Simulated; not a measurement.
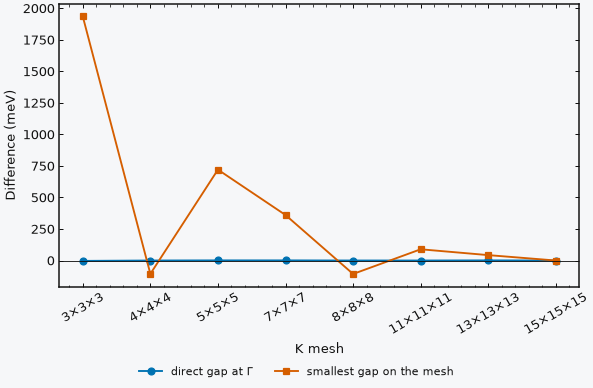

Gaps of NaH, space group P1 (No. 1), 2 atoms in the cell, atoms moved at random, drawn with an rms of 0.05 Å (a = 3.45 Å, b = 3.45 Å, c = 3.45 Å, α = 60.00°, β = 60.00°, γ = 60.00°) as the k mesh is raised, all else fixed. The plot shows differences from the last run. Method: PBE, built-in PAW, no spin polarisation, no spin-orbit coupling, 420 eV cutoff, Gaussian smearing of 0.05 eV.

How well are these gaps converged with the k mesh?

Answer. The direct gap at Γ stays within 10 meV of the last run throughout. The smallest gap on the mesh also hangs on how near the points fall to the band edges: over the last three meshes it lies between 3.820 and 3.909 eV, so it isn't settled to 10 meV.

| k mesh | direct gap at Γ (eV) | smallest gap on the mesh (eV) |
| --- | --- | --- |
| 3×3×3 | 13.689 | 5.756 |
| 4×4×4 | 13.692 | 3.714 |
| 5×5×5 | 13.693 | 4.541 |
| 7×7×7 | 13.693 | 4.181 |
| 8×8×8 | 13.692 | 3.713 |
| 11×11×11 | 13.692 | 3.909 |
| 13×13×13 | 13.693 | 3.863 |
| 15×15×15 | 13.692 | 3.820 |

LDA, GGA and most meta-GGA functionals understate gaps.

Time and hardware: 8 timed runs behind this took 0.36 to 16 s of wall time each (median 2.2 s), on 2 threads of Arm Neoverse V1. Launch command: `dft run input.yaml --threads 2 --pin off --max-ram 5632MiB --backend cpu --events-out ev --progress --plain --runs-dir out`. The hosts were shared, and the program was a development build.
